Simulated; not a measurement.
Run report: Ba$_{4}$Ti$_{4}$O$_{12}$F (charge −1), nudged elastic band

- system: Ba$_{4}$Ti$_{4}$O$_{12}$F (defect cell, 21 atoms in the cell, total charge −1)
- method: DFT PBE-D3(BJ), scalar-relativistic, plane waves, PAW, no spin polarisation

The structure derives from a Materials Project entry. The run did not end well. One setting was made poor on purpose. It belongs to a series of runs on one base structure; here: an input spoilt on purpose. Figures and captions count atoms from 1; the log counts them from 0 in places.

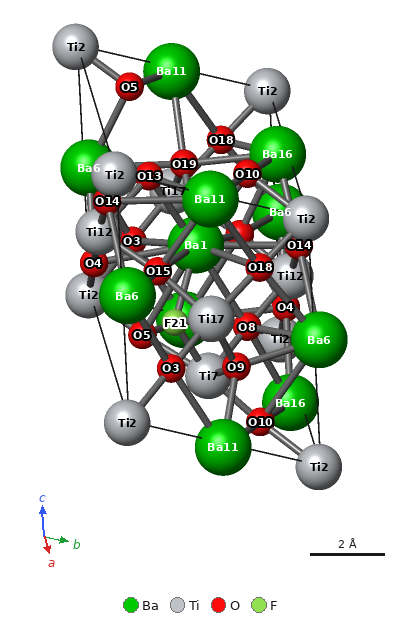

*The input geometry (ball-and-stick view of the cell of the calculation, seen at an oblique angle; atoms are numbered from 1 in the order of the input). An atom can appear more than once, as a periodic image.*

Input:
```yaml
crystal:
  lattice:
    - [-4.007682, 4.007682, 4.007682]
    - [4.007682, -4.007682, 4.007682]
    - [4.007682, 4.007682, -4.007682]
  atoms:
    - { symbol: Ba, position: [0.47104392, 0.49045658, 0.5255541] }
    - { symbol: Ti, position: [0.0032477, -0.01074453, -0.00630168] }
    - { symbol: O, position: [-0.03291333, 0.24260116, 0.23894475] }
    - { symbol: O, position: [0.23076626, -0.01072791, 0.24008105] }
    - { symbol: O, position: [0.2064059, 0.22904666, -0.01931306] }
    - { symbol: Ba, position: [0.01885347, 0.02324546, 0.52029511] }
    - { symbol: Ti, position: [0.55921422, 0.5063915, 0.04664543] }
    - { symbol: O, position: [0.50252257, 0.73434142, 0.25620635] }
    - { symbol: O, position: [0.8633362, 0.60547131, 0.2575177] }
    - { symbol: O, position: [0.72008797, 0.74063585, -0.01456894] }
    - { symbol: Ba, position: [0.01099274, 0.48854256, -0.01231969] }
    - { symbol: Ti, position: [0.50385298, -0.02438436, 0.50369031] }
    - { symbol: O, position: [0.50321484, 0.25643937, 0.77775311] }
    - { symbol: O, position: [0.73430751, -0.00999388, 0.7481371] }
    - { symbol: O, position: [0.74816683, 0.23504931, 0.5162454] }
    - { symbol: Ba, position: [0.47307899, -0.05267869, -0.02673215] }
    - { symbol: Ti, position: [-0.03957134, 0.46960515, 0.47572298] }
    - { symbol: O, position: [-0.0337024, 0.73788155, 0.73355472] }
    - { symbol: O, position: [0.20862678, 0.49485037, 0.71861643] }
    - { symbol: O, position: [0.26997382, 0.75965228, 0.513519] }
    - { symbol: F, position: [0.58399969, 0.33959592, 0.2444573] }
total_charge: -1
basis:
  ecutwfc: 420.0
kpoints:
  mp_grid: { grid: [2, 2, 2] }
hamiltonian:
  xc: pbe
  dispersion: d3bj
scf:
  occupations: { method: gaussian, width: 0.05 }
  lower_state_search: "off"
  max_iter: 5
neb:
  images: 5
  f_tol: 0.05
  initial_path: idpp
  max_iterations: 8
  final_atoms:
    - { symbol: Ba, position: [0.47444841, 0.50036478, 0.52727599] }
    - { symbol: Ti, position: [-0.01380201, -0.00922581, -0.00302549] }
    - { symbol: O, position: [0.02069262, 0.26537749, 0.28001208] }
    - { symbol: O, position: [0.25602219, 0.01411651, 0.26578127] }
    - { symbol: O, position: [0.2762284, 0.27244317, 0.03350271] }
    - { symbol: Ba, position: [0.01938592, 0.05437911, 0.52904737] }
    - { symbol: Ti, position: [0.50947343, 0.51516138, 0.0395423] }
    - { symbol: O, position: [0.4872603, 0.7686243, 0.25204134] }
    - { symbol: O, position: [0.74271195, 0.39422403, 0.13635275] }
    - { symbol: O, position: [0.7720297, 0.76752451, 0.03393068] }
    - { symbol: Ba, position: [0.00497796, 0.5019817, -0.01876836] }
    - { symbol: Ti, position: [0.47198615, -5.567e-05, 0.49600169] }
    - { symbol: O, position: [0.48965753, 0.24356886, 0.73004133] }
    - { symbol: O, position: [0.75905883, 0.009792, 0.7694774] }
    - { symbol: O, position: [0.75352755, 0.27496084, 0.49679102] }
    - { symbol: Ba, position: [0.47790996, -0.02301092, -0.01089049] }
    - { symbol: Ti, position: [-0.05252144, 0.4877421, 0.44085621] }
    - { symbol: O, position: [0.02294667, 0.77480161, 0.79358428] }
    - { symbol: O, position: [0.28646248, 0.51011275, 0.79163415] }
    - { symbol: O, position: [0.2319813, 0.75380611, 0.49748918] }
    - { symbol: F, position: [0.7552615, 0.6599284, 0.41552238] }
  order_check: true
```

Run as:
```bash
dft run input.yaml --threads 2 --pin off --max-ram 5120MiB --backend cpu --events-out ev --progress --plain --runs-dir out
```

Log:
```
Warning: neb: disabling space-group detection — the band's intermediate images generally break the endpoint symmetry, so no spatial operation reduces the k-mesh or symmetrises the density, except that a semilocal band can use its path's symmetry ahead of convergence; time reversal is kept, so that k and −k are solved as one point where they differ and the mesh holds both, and exact exchange and, on two spinor components, a DFT+U term hold to it where the run has them: on two components no moment then forms, and a state that bears one, which a typed moment (crystal.atoms[].spin; refused beside efield: under a hybrid functional) reaches, can lie lower, under hf by electronvolts; crystal.symmetry.detect: false (a key that needs symmetry detection or time reversal refuses this as the deck is read) with time_reversal: false beside it drops time reversal too
Engine: dft, x86_64-unknown-linux-gnu
Pseudopotentials: kind: paw
Pseudopotential: Ba, paw, valence charge 10, recommended cutoff 420 eV (normal), Ba.paw
Pseudopotential: Ti, paw, valence charge 12, recommended cutoff 420 eV (normal), Ti.paw
Pseudopotential: O, paw, valence charge 6, recommended cutoff 420 eV (normal), O.paw
Pseudopotential: F, paw, valence charge 7, recommended cutoff 420 eV (normal), F.paw
Functional definition: PBE
  parameter kappa = 0.804
  parameter beta = 0.06672455060314922
  exchange = pbe_x(kappa = kappa, mu = beta*pi^2/3)
  correlation = pbe_c(beta = beta)
parallel-image band execution: 2 concurrent image workers
NEB image 0
Crystal: 21 atoms, lattice volume = 257.478 Å³
Basis set: ecut = 420 eV, 5017 PW (Γ), exchange–correlation on 96×96×96 points (8 copies of the dense FFT grid, shifted against one another)
Bands: 105, of which v1, the nominal top of the filled ones, is band 84 counted from 1 (83 counted from 0)
Symmetry: 1 space group operations
k-points: 8
Non-local potential: Ba, projectors of the file, l = 0: 3, l = 1: 2, l = 2: 2, l = 3: 2
Non-local potential: Ti, projectors of the file, l = 0: 3, l = 1: 2, l = 2: 3, l = 3: 1
Non-local potential: O, projectors of the file, l = 0: 2, l = 1: 2, l = 2: 1
Non-local potential: F, projectors of the file, l = 0: 2, l = 1: 2, l = 2: 1
PAW form: soft (Blöchl's): semilocal exchange-correlation on the pseudo side does not see the compensation charge
PAW one-centre angular grid: Ba, 194 points (default); XC on 64 Gauss nodes
PAW one-centre angular grid: Ti, 590 points (default); XC on 64 Gauss nodes
PAW one-centre angular grid: O, 110 points (default); XC on 64 Gauss nodes
PAW one-centre angular grid: F, 110 points (default); XC on 64 Gauss nodes
Initial density: superposition of atomic densities (neutral atoms scaled as one to the charged cell's electrons: chi_scale 0, normalization atom), corrected by the library's trained network
Initial wavefunctions: pseudopotential atomic-orbital guess
Functional: x = pbe(κ = 0.804, μ = 0.2195149727645171), c = pbe(β = 0.06672455060314922)
SCF iter   1: F=—  HF=-41436.982153 eV  |F-HF|=—  |Δ(HF+E_count)|=         —  Δρ=1.19e-2  dr2=3.70e-1  ethr=1.77e-3  ⟨swp⟩=6.0  Hψ=3492  notcnv=0  defer=12
preconditioner: auto → Resta (q_TF=auto, 2.541 Å⁻¹)  ε∞=5.7  [insulator: Δε(μ)=2.404 eV  Ē_g=12.395 eV  σ=0.050 eV  W_gap=1.00  n_scr=78 (ndim 8)  ℏωp=27.0 eV  f_vac=0.001  D(μ)=0.00/eV (n_scr^D=0)  ε∞_Penn≈5.7]
SCF iter   2: F=—  HF=-41436.896578 eV  |F-HF|=—  |Δ(HF+E_count)|=   8.56e-2  Δρ=4.94e-3  dr2=9.19e-2  ethr=2.20e-4  ⟨swp⟩=2.0  Hψ=1531  notcnv=0  defer=117
SCF iter   3: F=—  HF=-41436.880739 eV  |F-HF|=—  |Δ(HF+E_count)|=   1.58e-2  Δρ=1.08e-3  dr2=5.43e-3  ethr=5.47e-5  ⟨swp⟩=2.0  Hψ=1980  notcnv=0
SCF iter   4: F=—  HF=-41436.880124 eV  |F-HF|=—  |Δ(HF+E_count)|=   6.15e-4  Δρ=2.76e-4  dr2=2.17e-4  ethr=3.23e-6  ⟨swp⟩=2.0  Hψ=2028  notcnv=0
SCF iter   5: F=—  HF=-41436.880227 eV  |F-HF|=—  |Δ(HF+E_count)|=   1.03e-4  Δρ=7.85e-5  dr2=1.54e-5  ethr=1.29e-7  ⟨swp⟩=1.6  Hψ=2026  notcnv=0
```

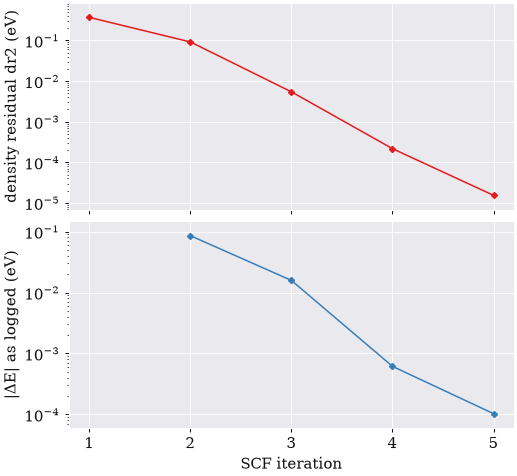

*Convergence of the self-consistent field: density residual dr2 and size of the energy change against the SCF iteration.*

The residual is still falling at the last step (down to 1.5 × 10⁻⁵), so the run was stopped before it got there.

```
Error: did not converge after 5 iterations: dr2 = 1.54e-5 (threshold 1.00e-7), under the density mixer `msr1`, which `scf.mixing.algorithm: auto` chose by the deck's other keys (type `scf.mixing.algorithm: msr1` to keep it); raise `scf.max_iter`, which need not help a stalled SCF, or adjust the mixing (`scf.mixing`) or, under a smearing, its width (`scf.occupations.width`, in either direction: another width is another result); this run sums exchange and correlation on more points than the dense box has (`basis.xc_grid`), where a deck that converges on the dense box may not converge: try another level (where the key is left out runs that use forces, runs that use the stress, dielectric runs by a finite field, finite-displacement phonons, runs of phonons.displacement_patterns under a GGA or a meta-GGA, phonons by method: dfpt, dielectric runs by the response, runs on support functions, runs on PAW files under a meta-GGA or a hybrid on one, runs at kind: all_electron or under a hybrid on a GGA, runs under a text's formulas of a gradient, and runs on PAW files that evaluate rPW86 or Becke's exchange or LYP's correlation can take a finer level, which can go by the root key accuracy; a number is taken as typed), or, where it is served, `1`, the dense box, on which forces and the stress change with where the atoms sit on the grid; a lower level also moves a field's Born charges, by the response (dielectric, § Limitations, in the input reference) or by a finite field; under a meta-GGA, try another mixer (`scf.mixing.algorithm: anderson` or `broyden`); mind that the stability of the state on which such a run converges can go unchecked at the default of `scf.lower_state_search`; see `basis.xc_grid`, Limitations — the other mixer that `auto` picks from is left to try (`scf.mixing.algorithm: broyden`); it can need more iterations, either can converge an SCF that the other leaves open, and the two can end on different states; the input reference at `scf.mixing.algorithm` says more, and from which start to try it
```

What the run reported:

| quantity | value |
| --- | --- |
| outcome | not converged |
| hardware | 2 threads of Intel Xeon (Granite Rapids), 16 GiB of memory available, shared host |
| wall time | 3 s (CPU time 5.5 s) |
| peak memory | 0.8 GiB |

What went wrong:

The run did not converge: “did not converge after 5 iterations: dr2 = 1.54e-5 (threshold 1.00e-7), under the density mixer `msr1`, which `scf.mixing.algorithm: auto` chose by the deck's other keys (type `scf.mixing.algorithm: msr1` to keep it) …” Its last values are not results. A deliberately poor setting: bad input.
